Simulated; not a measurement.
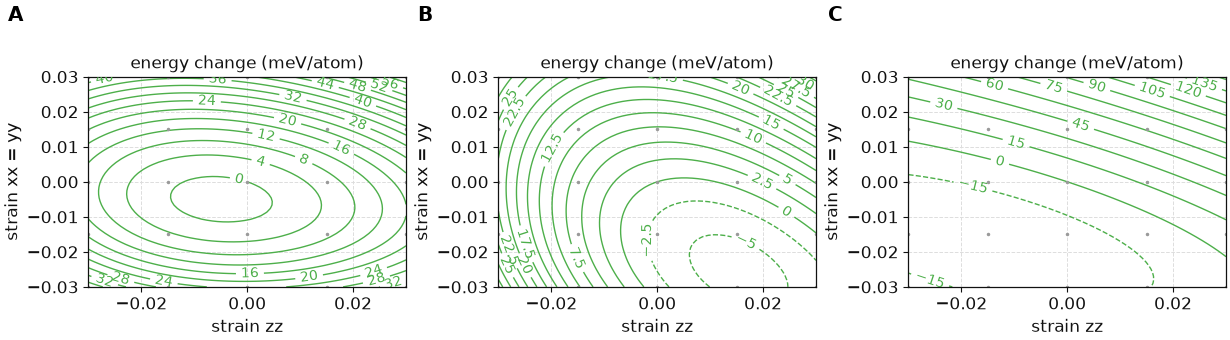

Each panel shows the map of the energy change over strain zz and strain xx = yy for one of these solids: HgF, I4/mmm (No. 139), 18.3 Å³/atom; Nb, Im-3m (No. 229), 18.4 Å³/atom; YS, Fm-3m (No. 225), 20.7 Å³/atom.

Method: biaxial strain in the xy plane and strain along z of a crystal, fractional coordinates fixed, by plane-wave density functional theory with PAW datasets, free energies less that of the undisturbed cell, pressure positive in compression. Level: PBEsol, no spin polarisation.

**Match the panels to the solids.**

A is YS (energy change from 0.00 meV/atom to 63.82 meV/atom); B is HgF (energy change from −5.68 meV/atom to 33.76 meV/atom); C is Nb (energy change from −25 meV/atom to 154 meV/atom).

For HgF, limits of the calculation: reference crystal is not relaxed.

For Nb, limits of the calculation: reference crystal is not relaxed.

For YS, limits of the calculation: no spin polarisation, a magnetic state may lie lower; reference crystal is not relaxed.

Time and hardware: 74 of the runs behind this (PBEsol single point) took 2.9 to 16 s of wall time each (median 9.7 s), on one thread of Arm Neoverse V1 or Arm Neoverse V2. The hosts were shared with other jobs. The program was a development build.
